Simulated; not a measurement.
# TiO2: what the fields show

```xyz
12
Lattice="3.7707 0.0000 0.0000 0.0000 3.7707 0.0000 0.0000 0.0000 9.5463" Properties=species:S:1:pos:R:3 pbc="T T T"
Ti    0.0000    0.0000    0.0000
Ti    1.8853    1.8853    4.7732
Ti    0.0000    1.8853    2.3866
Ti    1.8853    0.0000    7.1598
O     0.0000    0.0000    1.9820
O     1.8853    1.8853    6.7552
O     0.0000    1.8853    4.3686
O     1.8853    0.0000    9.1418
O     0.0000    1.8853    0.4046
O     1.8853    0.0000    5.1777
O     0.0000    0.0000    7.5643
O     1.8853    1.8853    2.7912
```

Space group I4₁/amd; computed without spin polarisation.

All numbers below come from an electronic-structure code, DFT PBEsol, scalar-relativistic, plane waves, PAW.

In a PAW calculation such maps are meaningful between the atoms, not at the nuclei.

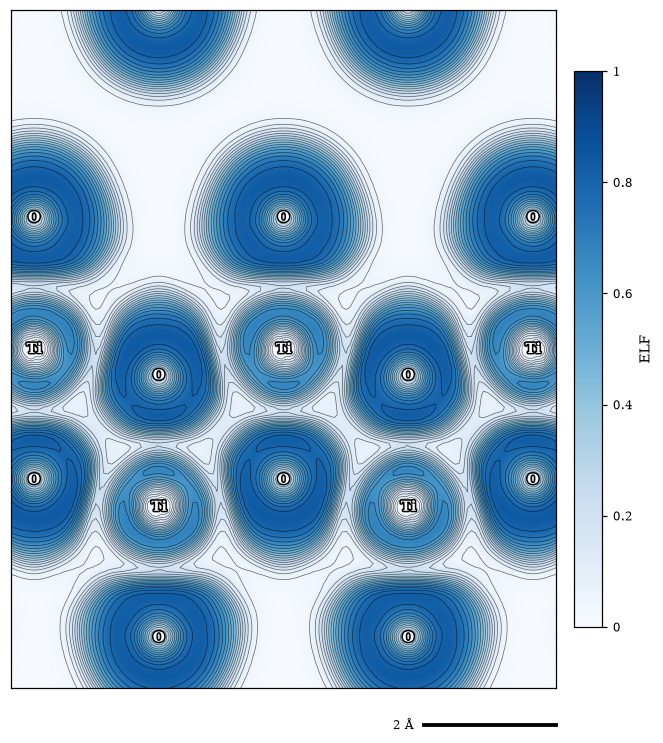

Figure 1. Electron localisation function on the (010) plane of the conventional cell.

Question: Interpret the plot.

Answer:
- Atoms in the plane: Ti and O.
- Ti–O (1.93 Å): the ELF peaks at about 0.80 in the valence shell of O, 0.6 Å from its nucleus, and is about 0.20 at the midpoint; no localised pair shows between them.
- Ti–O (1.98 Å): the ELF peaks at about 0.85 in the valence shell of O, 0.6 Å from its nucleus, and is about 0.20 at the midpoint; no shared electron pair shows on this line.
- The features right at Ti lie inside the PAW spheres, where the map follows smoothed inner orbitals and isn't to be read closely.

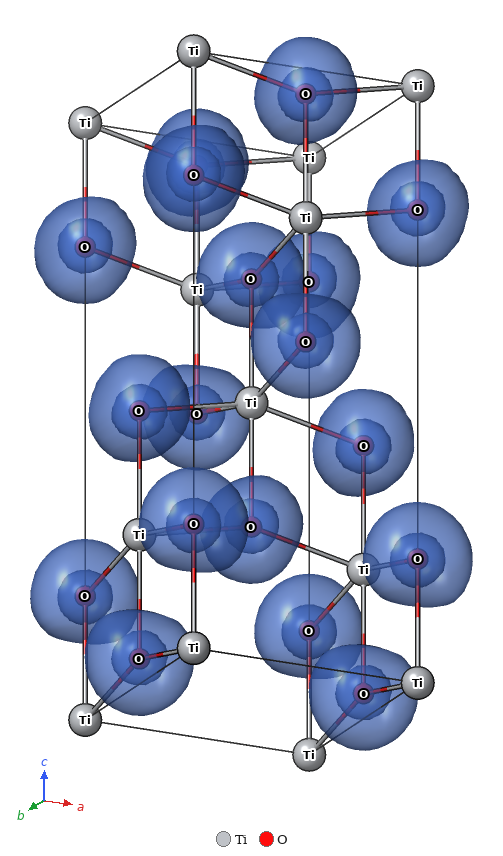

Figure 2. Isosurface of the ELF at 0.75 (blue), seen at an oblique angle. Core shells and regions of very low density are left out. Sticks mark near contacts.

Question: What do the ELF domains correspond to?

Answer: At this value the surface marks out eight regions wrapped around O (the valence shell of each), counted in one cell of 12 atoms. Any copies at cell faces, edges or corners count once.

Question: Does the calculation give a band gap?

Answer: It is gapped, with a Kohn–Sham gap of 2.1 eV at the computed k-points (the band edges may lie off the mesh, which would make the gap smaller).

Cost: a run of the PBEsol cell relaxation behind this (6 atoms in its input) took 11 s on 4 threads of Intel Xeon 6975P-C (Granite Rapids), with a peak memory of 0.6 GiB. Launch command: `dft run input.yaml --threads 4 --pin off --max-ram 12288MiB --backend cpu --events-out ev --progress --plain --runs-dir out`. The host was shared, so the time is rough. The program was a development build.
